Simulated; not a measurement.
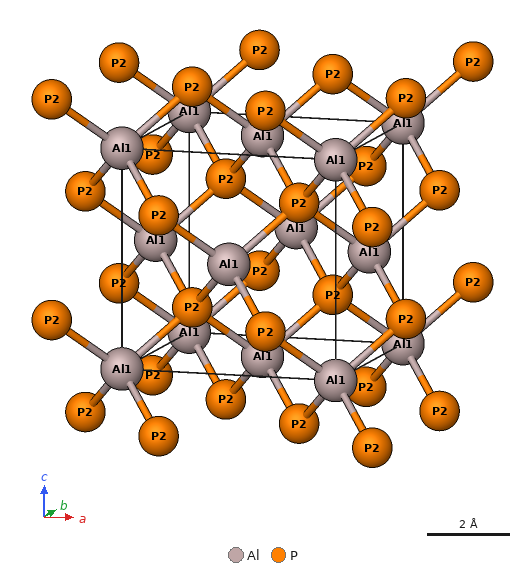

This is the input geometry for a relaxation of crystalline AlP (set up in F-43m). Style: ball-and-stick. Shown: the conventional cell (4 times the calculation's cell), slightly off an axis. Lengths and directions refer to the drawn axes.

Case: relaxed at 3 GPa.

All numbers below come from an electronic-structure code, DFT PBE, scalar-relativistic, plane waves, PAW.

Input file:
```yaml
crystal:
  lattice:
    - [0.0, 2.7538855109, 2.7538855109]
    - [2.7538855109, 0.0, 2.7538855109]
    - [2.7538855109, 2.7538855109, 0.0]
  atoms:
    - { symbol: Al, position: [0.0, 0.0, 0.0] }
    - { symbol: P, position: [0.75, 0.75, 0.75] }
basis:
  ecutwfc: 420
kpoints:
  mp_grid: { grid: [8, 8, 8] }
hamiltonian:
  xc: pbe
scf:
  occupations: { method: fixed }
output:
  forces: true
  stress: true
  eigenvalues: true
relax:
  adjacent_minimum: "off"
  f_tol: 0.001
  max_steps: 60
  cell: { stress_tol: 0.02, p_target: 3.0 }
```

Run as
```bash
dft run input.yaml --threads 1 --pin off --max-ram 3072MiB --backend cpu --events-out ev --progress --plain --runs-dir out
```

Question: Where does the relaxation end?

Answer: The energy rises by 6.3 meV per atom in 3 accepted moves (4 points after the start). With the target pressure of 3 GPa, the enthalpy E + pV changes by −6.7 meV per atom. All forces vanish by symmetry, so only the cell relaxes. The pressure goes from 0.00 to 2.99 GPa. The SCF was repeated once at an unchanged geometry on a basis and grid sized afresh for the cell, which shifted the energy by 0.1 meV per atom at most. No atom moves by more than 0.005 Å relative to the cell. The drawn cell changes as follows: a = b = c 5.508 → 5.446 Å (−1.1 %); the volume changes by −3.3 %. Some distances before and after: Al1–P2 2.385 → 2.358 Å. The space group stays F-43m (No. 216). Cost: 2.6 s on 1 thread of AMD EPYC 9R45 96-Core Processor (Zen 5) (shared host), peak memory 0.35 GiB.

Step by step:

```json
{"step": "0", "E − E(0), meV/atom": "0.00", "pressure, GPa": "0.00", "volume, Å³/atom": "20.885", "note": ""}
{"step": "1", "E − E(0), meV/atom": "4.10", "pressure, GPa": "2.43", "volume, Å³/atom": "20.316", "note": ""}
{"step": "2", "E − E(0), meV/atom": "6.28", "pressure, GPa": "3.03", "volume, Å³/atom": "20.187", "note": ""}
{"step": "3", "E − E(0), meV/atom": "6.17", "pressure, GPa": "3.00", "volume, Å³/atom": "20.193", "note": ""}
{"step": "4", "E − E(0), meV/atom": "6.27", "pressure, GPa": "2.99", "volume, Å³/atom": "20.193", "note": "same geometry, new basis"}
```

After the run, drawn alike:

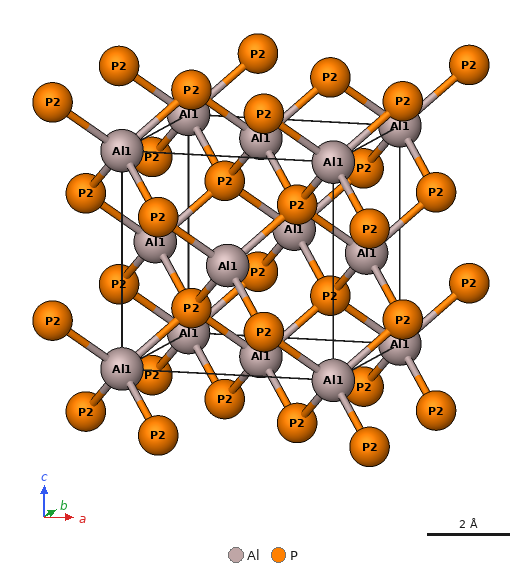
